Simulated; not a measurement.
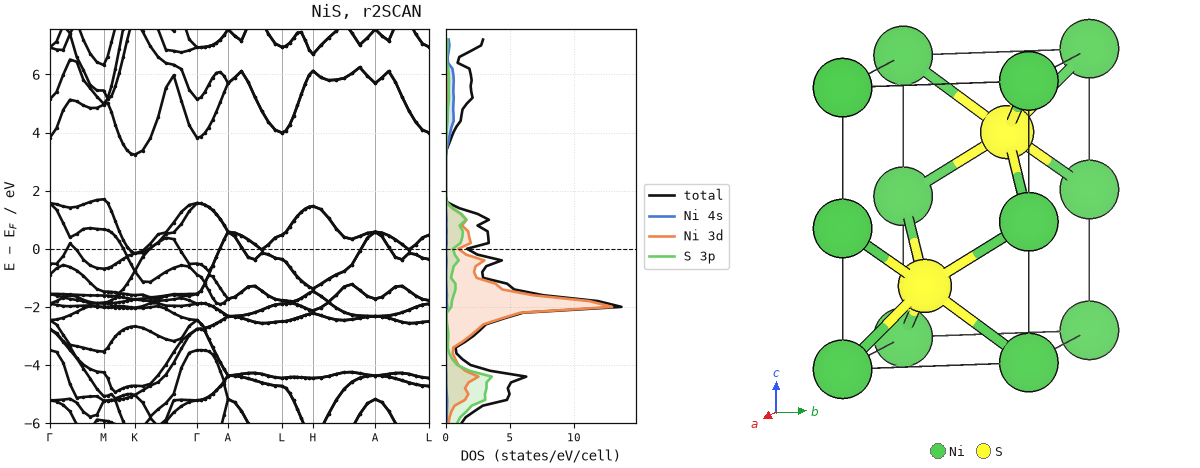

Write a caption that states what the plot shows.

Band structure and density of states of NiS, space group P6_3/mmc (No. 194), 4 atoms in the cell, beside the structure. Level of theory: DFT, r2SCAN, all-electron LAPW, scalar-relativistic, no spin polarisation, 14×14×8 k mesh. Energies are counted from the Fermi level. The path runs straight from each named point to the next. The partial curves are projected on atomic shells; they sum to less than the total at higher energies, where shells without a projector contribute.

A metal: 4 bands cross the Fermi level along this path. At Γ the nearest levels lie 0.51 eV below and 1.57 eV above the Fermi level. The density of states at the Fermi level is about 2.5 per eV and cell (mean within 0.25 eV), or 0.62 per atom. By projected weight, the states within 0.3 eV of the Fermi level are Ni 3d (60 %) and S 3p (35 %).

The run has no spin polarisation, so a magnetic state may lie lower.

The run behind this (4 atoms in its input) took 2.3 min of wall time on one thread (processor not recorded). The program was a development build.
